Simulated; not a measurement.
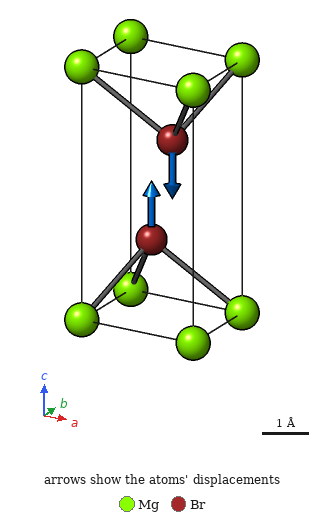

Normal modes of solid MgBr2 relaxed at 10 GPa, space group P-3m1 (No. 164), at the zone centre. The optical levels lie at 125 (×2), 195, 269 (×2), 355 cm⁻¹. One mode is drawn. Displacements are drawn as blue arrows; their common scale and sign are arbitrary. Style: ball-and-stick. Shown: the cell of the calculation, slightly off an axis.

These are results of DFT PBEsol, scalar-relativistic, plane waves, PAW, not measurements. Settings: plane-wave cutoff 420 eV; k-point mesh 9 × 9 × 4; occupations fixed; target pressure 10 GPa; no spin polarisation.

Frequencies are those without the non-analytic (LO–TO) term.

> To which level does it belong?

The level at 195 cm⁻¹. This is the A₁g mode, optical level 2 of 4, counted from below, Raman-active by symmetry. The Mg atoms stay at rest; all motion is along c; atoms of one kind move against one another, with no net shift of their sublattice.

The PBEsol phonon run behind this needed 85 s (wall time) on one thread (processor not recorded). The program was a development build.
